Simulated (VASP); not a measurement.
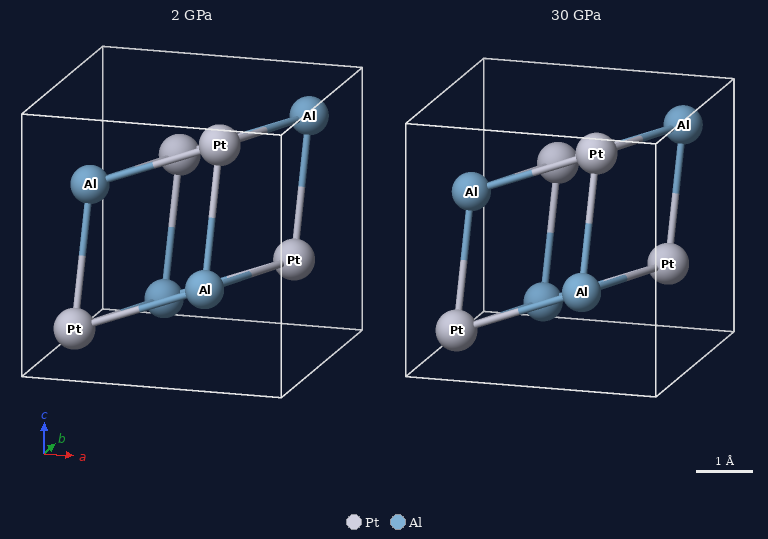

A crystal of AlPt (set up in P2_13), relaxed (cell and atoms) at several target pressures. The picture shows the first and the last member. Style: ball-and-stick. Shown: the cell of the calculation, slightly off an axis.

Computed with VASP 6.6.1: PBE, VASP PAW PBE potentials, recommended. (plane-wave cutoff 600 eV; k-point mesh 5 × 5 × 5; occupations fermi-dirac; smearing width 0.05 eV; no spin polarisation)

```tsv
pressure (GPa)	volume (Å³/atom)	a (Å)
2	14.693	4.899
5	?	?
10	14.145	4.837
20	13.602	4.774
30	13.151	4.721
```

Q: One row is withheld. What does the calculation give there?

A: A parabola through three neighbouring rows (2, 10, 20) gives, with Lagrange weights, (0.5208)(14.693) + (0.5625)(14.145) + (−0.0833)(13.602) = 14.476 Å³/atom. The calculation gives 14.473 Å³/atom (a = 4.874 Å). The estimate is 0.003 Å³/atom too high. From the first member to the last: Al–Pt 2.638 → 2.532 Å, Al–Pt 2.623 → 2.525 Å.

The whole series:

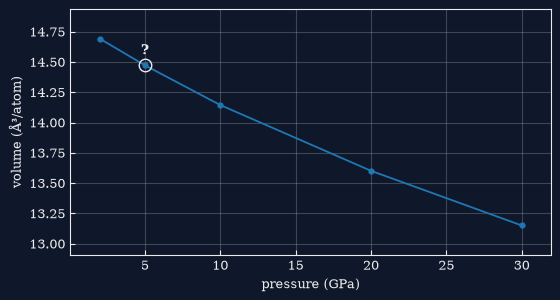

Cost: 5 timed runs behind this (PBE cell relaxation; inputs of 8 atoms) took 4.8 to 8 min of wall time each (median 5.5 min), on one MPI rank of AMD EPYC 7571. Launch command: `mpirun -np 1 vasp_std > vasp.out`. The hosts were shared with other jobs.
